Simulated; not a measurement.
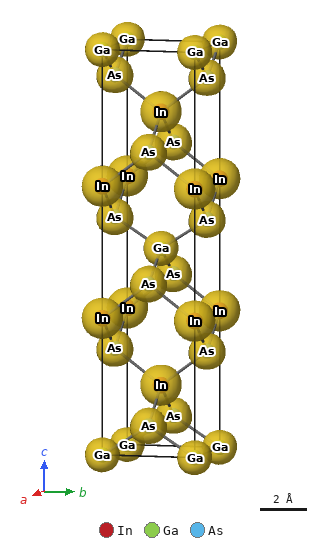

*In2GaAs3. Isosurface of the valence charge density (pseudo) at 0.8 e/Å³ (yellow), seen slightly off an axis. Sticks mark near contacts.*

Space group I-4m2; a structure from a database of computed crystals, not necessarily the ambient phase; PAW files of the earlier set (soft_1).

Method: DFT LDA, scalar-relativistic, plane waves, PAW.

**How is the density connected at this value?**

At this value the density breaks into separate islands; it holds about 70 % of the electrons treated as valence (semicore included). It bridges none of the near contacts. It is pinched off along the shortest Ga–As (2.47 Å) and In–As (2.59 Å) contacts. On the grid the lowest density along these lines, outside the cores, is 0.46 e/Å³ (Ga–As, 2.47 Å) and 0.43 e/Å³ (In–As, 2.59 Å).

**Does the calculation give a band gap?**

It has no gap at the Fermi level at this level of theory.

Time and hardware: the LDA cell relaxation behind this (6 atoms in its input) took 8.1 min (wall time) on 4 threads of Arm Neoverse N1, with a peak memory of 1.2 GiB. The host was shared, and the program was a development build.
